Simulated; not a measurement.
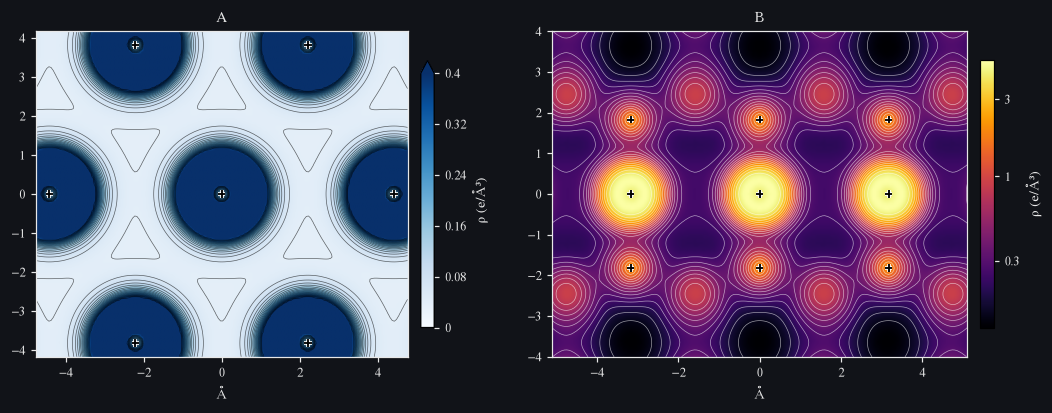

The valence electron density of 2 systems, each on a plane through atoms (crosses mark nuclei in the plane).

The calculation used DFT PBEsol, scalar-relativistic, plane waves, PAW.

System 1: NbH2, the (100) plane of the conventional cell. Space group R-3m; not relaxed (largest force 0.6 eV/Å); computed pressure about 20 GPa in this cell; computed without spin polarisation.

System 2: Ba, the (111) plane of the conventional cell. Space group Fm-3m; a cell that goes back to a database of computed crystals (as listed there, or changed since), not necessarily the ambient phase.

```xyz
4
Lattice="6.2440 0.0000 0.0000 0.0000 6.2440 0.0000 0.0000 0.0000 6.2440" Properties=species:S:1:pos:R:3 pbc="T T T"
Ba    0.0000    0.0000    0.0000
Ba    3.1220    3.1220    0.0000
Ba    3.1220    0.0000    3.1220
Ba    0.0000    3.1220    3.1220
```

Q: Which map belongs to which system?

A: Panel A is system 2, Ba: the plane holds Ba. Ba–Ba (4.42 Å): the density is about 0.04 e/Å³ at the midpoint. Panel B is system 1, NbH2: the plane holds Nb and H. Nb–H (1.83 Å): ρ is about 0.98 e/Å³ halfway.

Timing: of two timed runs behind this (PBEsol single point), the shorter needed 9 s of wall time and the longer 16 s, on one thread of Arm Neoverse N1. Launch command: `dft run input.yaml --threads 1 --pin off --max-ram 2048MiB --backend cpu --events-out ev --progress --plain --runs-dir out`. The hosts were shared, so the times are rough. The program was a development build.
